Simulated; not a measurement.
# Geometry relaxation, with input and output: NaTi$_{8}$Al$_{24}$ (part 3 of 3)

NaTi$_{8}$Al$_{24}$ (slab, 33 atoms in the cell); DFT PBE, scalar-relativistic, plane waves, PAW, no spin polarisation; cutoff 420 eV, 4×4×1 k-mesh, Gaussian smearing of 0.1 eV. The structure derives from an entry of the Crystallography Open Database. The input holds or restrains some coordinates. It belongs to a series of runs on one base structure; here: Na at the far end of a hop.

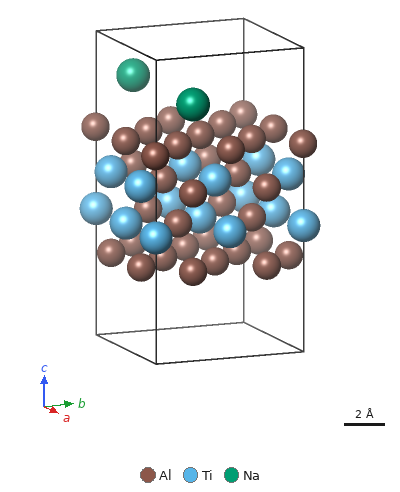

Figure 1. The geometry at step 3 of the log (spheres-only view of the cell of the calculation, with the vacuum cut short, seen slightly off an axis).

Trajectory as extended XYZ (Å, eV, eV/Å), 4 frames, from step=1 to step=4
```
33
Lattice="7.8665 0.0000 0.0000 0.0000 8.0155 0.0000 0.0000 0.0000 25.0747" Properties=species:S:1:pos:R:3:forces:R:3 step=1 energy=-34384.55004
Al    1.9666    0.0000    8.5000   -0.0040  -0.0178  -0.1226
Al    1.9666    4.0077    8.5000   -0.0040   0.0178  -0.1226
Al    5.8999    0.0000    8.5000    0.0040  -0.0178  -0.1226
Al    5.8999    4.0077    8.5000    0.0040   0.0178  -0.1226
Al    3.9333    2.0039    8.5000    0.0000   0.0000  -0.0998
Al    3.9333    6.0116    8.5000    0.0000   0.0000  -0.1212
Al    0.0000    2.0039    8.5000    0.0000   0.0000  -0.0813
Al    0.0000    6.0116    8.5000    0.0000   0.0000  -0.1275
Ti    3.9333    0.0000   10.3956    0.0000   0.0041   0.3402
Ti    3.9333    4.0077   10.3956    0.0000  -0.0041   0.3401
Ti    0.0000    0.0000   10.3956    0.0000   0.0124   0.3599
Ti    0.0000    4.0077   10.3956    0.0000  -0.0124   0.3600
Al    5.8999    2.0039   10.6007   -0.0099   0.0000  -0.0085
Al    5.8999    6.0116   10.6007   -0.0118   0.0000  -0.0021
Al    1.9666    2.0039   10.6007    0.0099   0.0000  -0.0085
Al    1.9666    6.0116   10.6007    0.0118   0.0000  -0.0021
Al    3.9333    2.0039   12.5088    0.0000   0.0000   0.0158
Al    3.9333    6.0116   12.5088    0.0000   0.0000   0.0010
Al    0.0000    2.0039   12.5088    0.0000   0.0001   0.0189
Al    0.0000    6.0116   12.5088    0.0000  -0.0001   0.0302
Ti    5.8999    0.0000   12.6779   -0.0323  -0.0198  -0.0396
Ti    5.8999    4.0077   12.6779   -0.0322   0.0199  -0.0399
Ti    1.9666    0.0000   12.6779    0.0323  -0.0199  -0.0398
Ti    1.9666    4.0077   12.6779    0.0322   0.0199  -0.0401
Al    3.9333    0.0000   14.6239   -0.0001  -0.0436  -0.0204
Al    3.9333    4.0077   14.6239   -0.0001   0.0435  -0.0203
Al    0.0000    0.0000   14.6239    0.0000  -0.2358  -0.1097
Al    0.0000    4.0077   14.6239    0.0000   0.2366  -0.1106
Al    5.8999    2.0039   14.6263   -0.2333   0.0000  -0.1056
Al    5.8999    6.0116   14.6263   -0.0333  -0.0001  -0.0066
Al    1.9666    2.0039   14.6263    0.2342   0.0000  -0.1065
Al    1.9666    6.0116   14.6263    0.0333  -0.0001  -0.0065
Na    0.0015    2.0055   17.0898   -0.0006  -0.0007   0.1210
33
Lattice="7.8665 0.0000 0.0000 0.0000 8.0155 0.0000 0.0000 0.0000 25.0747" Properties=species:S:1:pos:R:3:forces:R:3 step=2 energy=-34384.57023
Al    1.9666    0.0000    8.5000   -0.0065  -0.0110  -0.1299
Al    1.9666    4.0077    8.5000   -0.0065   0.0110  -0.1299
Al    5.8999    0.0000    8.5000    0.0065  -0.0110  -0.1299
Al    5.8999    4.0077    8.5000    0.0065   0.0110  -0.1299
Al    3.9333    2.0039    8.5000    0.0000   0.0000  -0.1210
Al    3.9333    6.0116    8.5000    0.0000   0.0000  -0.1383
Al    0.0000    2.0039    8.5000    0.0000   0.0000  -0.0969
Al    0.0000    6.0116    8.5000    0.0000   0.0000  -0.1288
Ti    3.9333    0.0000   10.3956    0.0000  -0.0002   0.2050
Ti    3.9333    4.0077   10.3956    0.0000   0.0002   0.2049
Ti    0.0000    0.0000   10.3956    0.0000   0.0086   0.2407
Ti    0.0000    4.0077   10.3956    0.0000  -0.0086   0.2405
Al    5.8999    2.0039   10.6007    0.0094  -0.0001  -0.1057
Al    5.8999    6.0116   10.6007    0.0006   0.0001  -0.1340
Al    1.9666    2.0039   10.6007   -0.0093  -0.0001  -0.1058
Al    1.9666    6.0116   10.6007   -0.0006   0.0001  -0.1341
Al    3.9333    2.0039   12.4869    0.0000   0.0000  -0.0384
Al    3.9333    6.0116   12.4878    0.0000   0.0000   0.0009
Al    0.0000    2.0039   12.5004    0.0000  -0.0001   0.0477
Al    0.0000    6.0116   12.4922    0.0000   0.0002  -0.0298
Ti    5.8880   -0.0088   12.6379    0.0344   0.0189   0.0797
Ti    5.8880    4.0166   12.6378    0.0342  -0.0190   0.0800
Ti    1.9785   -0.0089   12.6378   -0.0343   0.0190   0.0799
Ti    1.9785    4.0166   12.6377   -0.0342  -0.0190   0.0802
Al    3.9333   -0.0208   14.5874    0.0000   0.0007   0.0172
Al    3.9333    4.0286   14.5873    0.0000  -0.0007   0.0173
Al    0.0000   -0.0456   14.5595    0.0000   0.0213   0.0218
Al    0.0000    4.0534   14.5594    0.0000  -0.0209   0.0216
Al    5.8524    2.0039   14.5640    0.0233   0.0000   0.0530
Al    5.8827    6.0116   14.5937    0.0045   0.0000   0.0163
Al    2.0142    2.0039   14.5639   -0.0230   0.0000   0.0527
Al    1.9839    6.0116   14.5937   -0.0045   0.0000   0.0163
Na    0.0012    2.0053   17.0217   -0.0005  -0.0005   0.0766
33
Lattice="7.8665 0.0000 0.0000 0.0000 8.0155 0.0000 0.0000 0.0000 25.0747" Properties=species:S:1:pos:R:3:forces:R:3 step=3 energy=-34384.57998
Al    1.9666    0.0000    8.5000   -0.0061  -0.0129  -0.1255
Al    1.9666    4.0077    8.5000   -0.0061   0.0129  -0.1255
Al    5.8999    0.0000    8.5000    0.0061  -0.0129  -0.1255
Al    5.8999    4.0077    8.5000    0.0061   0.0129  -0.1255
Al    3.9333    2.0039    8.5000    0.0000   0.0000  -0.1115
Al    3.9333    6.0116    8.5000    0.0000   0.0000  -0.1292
Al    0.0000    2.0039    8.5000    0.0000   0.0000  -0.0881
Al    0.0000    6.0116    8.5000    0.0000   0.0000  -0.1245
Ti    3.9333    0.0000   10.3956    0.0000   0.0010   0.2716
Ti    3.9333    4.0077   10.3956    0.0000  -0.0009   0.2716
Ti    0.0000    0.0000   10.3956    0.0000   0.0145   0.3078
Ti    0.0000    4.0077   10.3956    0.0000  -0.0145   0.3077
Al    5.8999    2.0039   10.6007    0.0128  -0.0001  -0.0453
Al    5.8999    6.0116   10.6007   -0.0023   0.0001  -0.0683
Al    1.9666    2.0039   10.6007   -0.0128  -0.0001  -0.0453
Al    1.9666    6.0116   10.6007    0.0023   0.0001  -0.0684
Al    3.9333    2.0039   12.4949    0.0000   0.0000  -0.0179
Al    3.9333    6.0116   12.4970    0.0000   0.0000  -0.0032
Al    0.0000    2.0039   12.5142    0.0000   0.0000   0.0189
Al    0.0000    6.0116   12.4995    0.0000   0.0001  -0.0136
Ti    5.8923   -0.0058   12.6595    0.0101   0.0086   0.0064
Ti    5.8922    4.0136   12.6595    0.0101  -0.0086   0.0065
Ti    1.9743   -0.0059   12.6595   -0.0101   0.0086   0.0065
Ti    1.9743    4.0136   12.6594   -0.0101  -0.0086   0.0066
Al    3.9333   -0.0193   14.6066    0.0000  -0.0055  -0.0010
Al    3.9333    4.0270   14.6066    0.0000   0.0055  -0.0010
Al    0.0000   -0.0406   14.5872    0.0001  -0.0087  -0.0090
Al    0.0000    4.0484   14.5871    0.0001   0.0090  -0.0092
Al    5.8570    2.0039   14.5943   -0.0076   0.0000  -0.0006
Al    5.8850    6.0116   14.6124   -0.0019   0.0000  -0.0029
Al    2.0096    2.0039   14.5942    0.0079   0.0000  -0.0008
Al    1.9815    6.0116   14.6124    0.0019   0.0000  -0.0029
Na    0.0010    2.0050   17.0697   -0.0004  -0.0004   0.0411
33
Lattice="7.8665 0.0000 0.0000 0.0000 8.0155 0.0000 0.0000 0.0000 25.0747" Properties=species:S:1:pos:R:3:forces:R:3 step=4 energy=-34384.58058
Al    1.9666    0.0000    8.5000   -0.0063  -0.0136  -0.1254
Al    1.9666    4.0077    8.5000   -0.0063   0.0136  -0.1254
Al    5.8999    0.0000    8.5000    0.0063  -0.0136  -0.1254
Al    5.8999    4.0077    8.5000    0.0063   0.0136  -0.1254
Al    3.9333    2.0039    8.5000    0.0000   0.0000  -0.1105
Al    3.9333    6.0116    8.5000    0.0000   0.0000  -0.1293
Al    0.0000    2.0039    8.5000    0.0000   0.0000  -0.0871
Al    0.0000    6.0116    8.5000    0.0000   0.0000  -0.1256
Ti    3.9333    0.0000   10.3956    0.0000   0.0014   0.2708
Ti    3.9333    4.0077   10.3956    0.0000  -0.0013   0.2708
Ti    0.0000    0.0000   10.3956    0.0000   0.0213   0.3119
Ti    0.0000    4.0077   10.3956    0.0000  -0.0213   0.3119
Al    5.8999    2.0039   10.6007    0.0223   0.0000  -0.0436
Al    5.8999    6.0116   10.6007   -0.0046   0.0000  -0.0674
Al    1.9666    2.0039   10.6007   -0.0222   0.0000  -0.0436
Al    1.9666    6.0116   10.6007    0.0046   0.0000  -0.0674
Al    3.9333    2.0039   12.4908    0.0000  -0.0001   0.0089
Al    3.9333    6.0116   12.4959    0.0000   0.0000  -0.0008
Al    0.0000    2.0039   12.5209    0.0000  -0.0001  -0.0080
Al    0.0000    6.0116   12.4954    0.0000   0.0000   0.0067
Ti    5.8941   -0.0038   12.6610   -0.0021   0.0004  -0.0008
Ti    5.8941    4.0116   12.6610   -0.0021  -0.0003  -0.0007
Ti    1.9724   -0.0038   12.6610    0.0021   0.0004  -0.0008
Ti    1.9724    4.0116   12.6610    0.0021  -0.0004  -0.0007
Al    3.9333   -0.0216   14.6057    0.0000   0.0024   0.0003
Al    3.9333    4.0294   14.6057    0.0000  -0.0024   0.0004
Al    0.0000   -0.0412   14.5884    0.0000  -0.0041   0.0039
Al    0.0000    4.0490   14.5884    0.0000   0.0041   0.0040
Al    5.8553    2.0039   14.5977   -0.0049   0.0000   0.0040
Al    5.8852    6.0116   14.6106    0.0025   0.0000   0.0012
Al    2.0113    2.0039   14.5976    0.0049   0.0000   0.0041
Al    1.9814    6.0116   14.6106   -0.0025   0.0000   0.0012
Na    0.0004    2.0042   17.0979   -0.0001  -0.0001  -0.0123
```

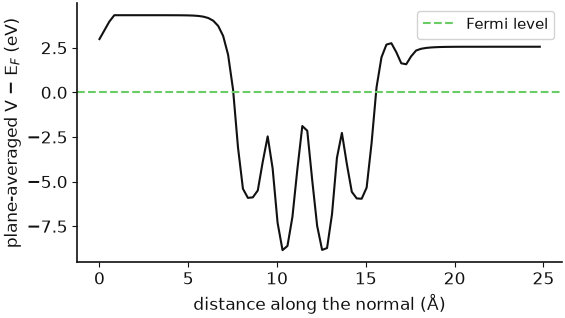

Figure 2. Plane average of the electrostatic potential energy of an electron across the cell, from the Fermi level. The vacuum level lies 2.56 eV above the Fermi level on the upper side and 4.32 eV on the lower.

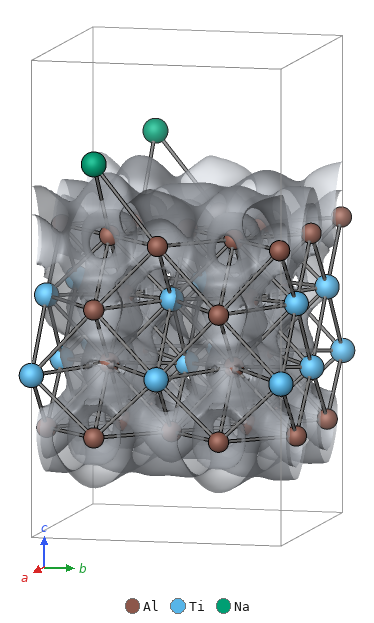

Figure 3. Isosurface of the electron localisation function at 0.6 (grey), seen slightly off an axis. Core shells and regions of very low density are left out. Sticks mark near contacts. Profiles from the grid: Al–Al (2.73 Å): the ELF peaks at about 0.70 between the atoms. Ti–Al (2.73 Å): the ELF is about 0.40 at the midpoint; no shared electron pair. The plotted fields are those of the smooth pseudo-waves, so they aren't physical inside the PAW spheres.

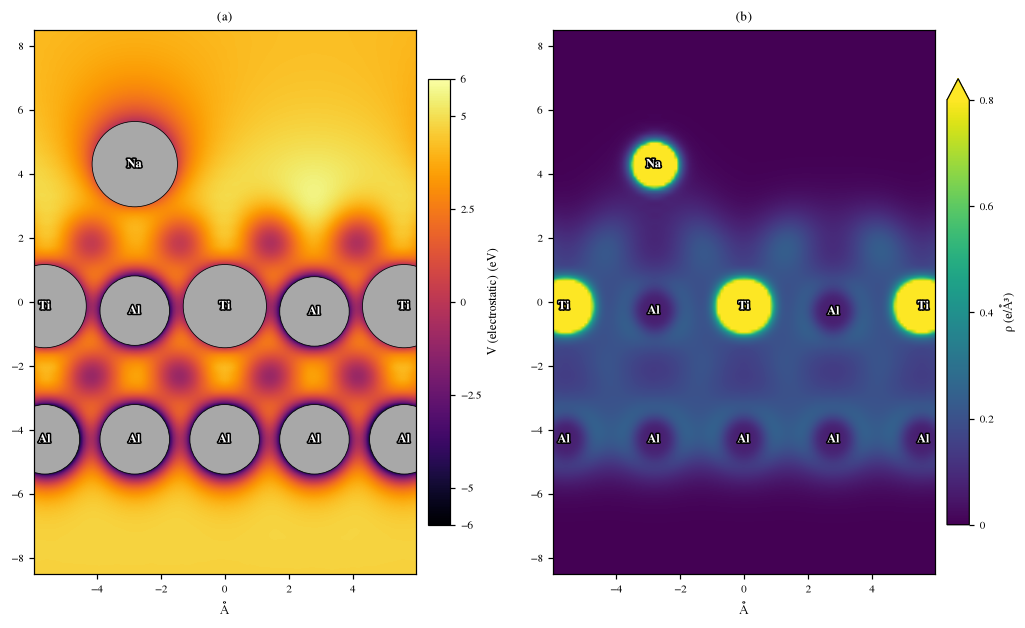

Figure 4. (a) electrostatic potential energy of an electron; (b) valence pseudo-density on the (11̄0) plane of the calculation cell, a cut from vacuum to vacuum. Grey discs, where drawn, cover atomic cores. Al–Al (2.81 Å): the density is about 0.23 e/Å³ at the midpoint. Ti–Al (2.82 Å): ρ at the midpoint is about 0.2 e/Å³. The density dies away to nearly zero in the vacuum.

The PBE relaxation behind this (33 atoms in its input) needed 83 s on 4 threads of AMD EPYC 9R45 (Zen 5), with a peak memory of 4.4 GiB. Launch command: `dft run input.yaml --threads 4 --pin off --max-ram 10240MiB --backend cpu --events-out ev --progress --plain --runs-dir out`. The host was shared with other jobs. The program was a development build.
